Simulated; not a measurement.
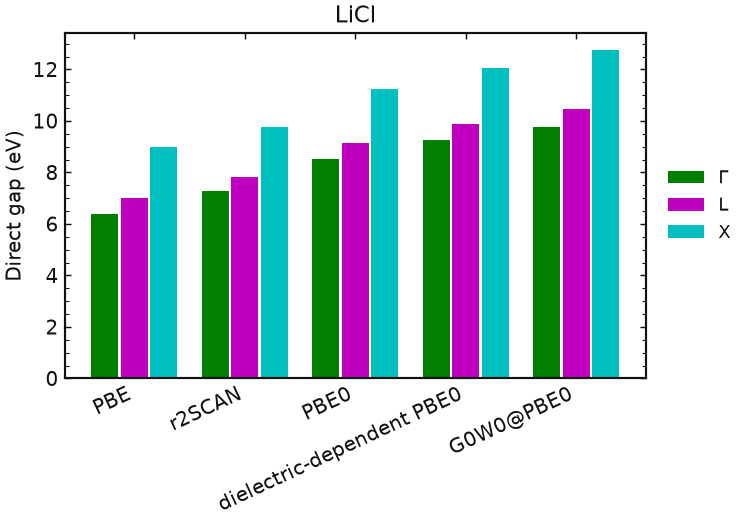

Direct gap at each named k point, by several methods on one cell of rocksalt LiCl, space group Fm-3m, 2 atoms in the primitive cell, relaxed with r2SCAN; cubic a = 5.112 Å. All runs are without spin-orbit coupling and carry no moments.

| method | program | Γ (eV) | L (eV) | X (eV) |
| --- | --- | --- | --- | --- |
| PBE | unnamed code | 6.39 | 7.01 | 8.97 |
| r2SCAN | unnamed code | 7.29 | 7.82 | 9.76 |
| PBE0 | unnamed code | 8.51 | 9.15 | 11.26 |
| dielectric-dependent PBE0 | unnamed code | 9.25 | 9.89 | 12.05 |
| G0W0@PBE0 | unnamed code | 9.75 | 10.48 | 12.77 |

Q: What does G0W0@PBE give? It was run as: PBE, built-in PAW set, 6×6×6 k mesh, 420 eV cutoff, fixed occupations, G0W0 with empty bands 139, screening cutoff 150 eV and frequency treatment contour deformation.

A: It starts from PBE, whose row gives 6.39 eV at Γ. G0W0@PBE gives 8.87 eV at Γ, 9.60 eV at L and 11.84 eV at X, which is +2.48 eV from PBE at Γ.

Q: Does G0W0@PBE open these direct gaps by one amount over PBE?

A: The shifts are +2.48 eV at Γ, +2.59 eV at L and +2.87 eV at X: a spread of 0.39 eV on a mean of 2.65 eV, so one shift describes them only roughly.

Q: How do the methods rank at Γ?

A: From low to high: PBE 6.39, r2SCAN 7.29, PBE0 8.51, G0W0@PBE 8.87, dielectric-dependent PBE0 9.25, G0W0@PBE0 9.75 eV.

Settings. PBE: built-in PAW set, 8×8×8 k mesh, 420 eV cutoff, Fermi-Dirac smearing of 0.02 eV. r2SCAN: built-in PAW set, 8×8×8 k mesh, 500 eV cutoff, fixed occupations. PBE0: built-in PAW set, 6×6×6 k mesh, 420 eV cutoff, fixed occupations. dielectric-dependent PBE0: built-in PAW set, 6×6×6 k mesh, 420 eV cutoff, fixed occupations. G0W0@PBE0: PBE0, built-in PAW set, 6×6×6 k mesh, 420 eV cutoff, fixed occupations, G0W0 with empty bands 183, screening cutoff 180 eV and frequency treatment contour deformation.

These are six of the 10 methods that were run on this cell. r2SCAN, PBE0, dielectric-dependent PBE0 and G0W0@PBE0: the PAW data sets were made with another functional. LDA, GGA and most meta-GGA functionals understate gaps. The GW runs differ in bands or cutoffs. The GW values are at finite bands, cutoffs and mesh, short of the basis limit.

Run times: 6 timed runs behind this (inputs of 2 atoms) needed 0.39 to 53 s of wall time each (median 15 s), on 2 to 4 threads of various AMD EPYC, Arm Neoverse and Intel Xeon processors, plus one NVIDIA H100 GPU for one of the runs. Of these: PBE single point, 0.39 s on 4 threads; r2SCAN single point, 0.79 s on 4 threads; PBE0 single point, 15 s on 2 threads. This isn't a like-for-like benchmark. The hosts were shared, so the times are rough. The program was a development build.
